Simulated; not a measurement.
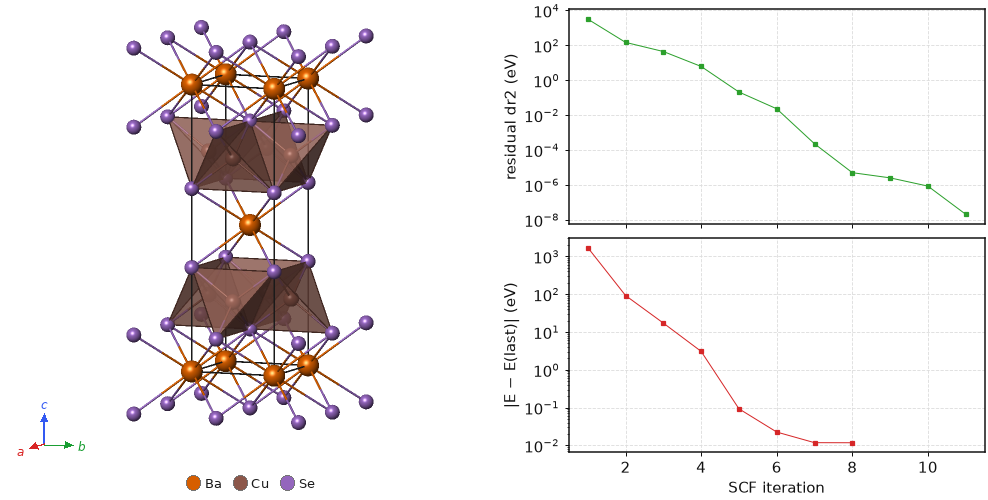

Beside the plot: the structure in its conventional cell.

The plot shows the SCF iterations of a calculation: density residual dr2, distance of the Harris–Foulkes energy from its last value. Energy differences below 3 × 10⁻⁶ eV aren't drawn. The starting density is a sum of atomic densities corrected by a trained network.

BaCu2Se2 (5 atoms in the cell), run with an electronic-structure code.

```
crystal:
  lattice:
    - [-2.053221533, 2.053221533, 6.6689273529]
    - [2.053221533, -2.053221533, 6.6689273529]
    - [2.053221533, 2.053221533, -6.6689273529]
  atoms:
    - { symbol: Ba, position: [0.0, 0.0, 0.0] }
    - { symbol: Cu, position: [0.75, 0.25, 0.5] }
    - { symbol: Cu, position: [0.25, 0.75, 0.5] }
    - { symbol: Se, position: [0.3622586581, 0.3622586581, 0.0] }
    - { symbol: Se, position: [0.6377413419, 0.6377413419, 0.0] }
basis:
  ecutwfc: "80 eV"
kpoints:
  mp_grid: { grid: [12, 12, 12] }
hamiltonian:
  xc: pbe
scf:
  occupations: { method: gaussian, width: 0.02 }
  max_iter: 50
output:
  forces: true
  eigenvalues: true
  stress: true
```

Launched with:
```bash
dft run input.yaml --threads 1 --pin off --max-ram 2560MiB --backend cpu --events-out ev --progress --plain --runs-dir out
```

Q: Was self-consistency reached?

A: It converged, after 11 iterations. The residual falls at every step. From the first spectrum the program read the system as a metal and chose the LDOS preconditioner.

Q: Read the residual at the first and at the last step drawn.

A: It starts near 3 × 10³ and ends near 2 × 10⁻⁸ eV.

Q: Is anything amiss with this input?

A: The input holds a fault (a cutoff far too low). The SCF closed all the same, which doesn't make the results meaningful for the real system.

The run behind this (5 atoms in its input) took 10 s of wall time on one thread of Arm Neoverse V2. The host was shared with other jobs. The program was a development build.
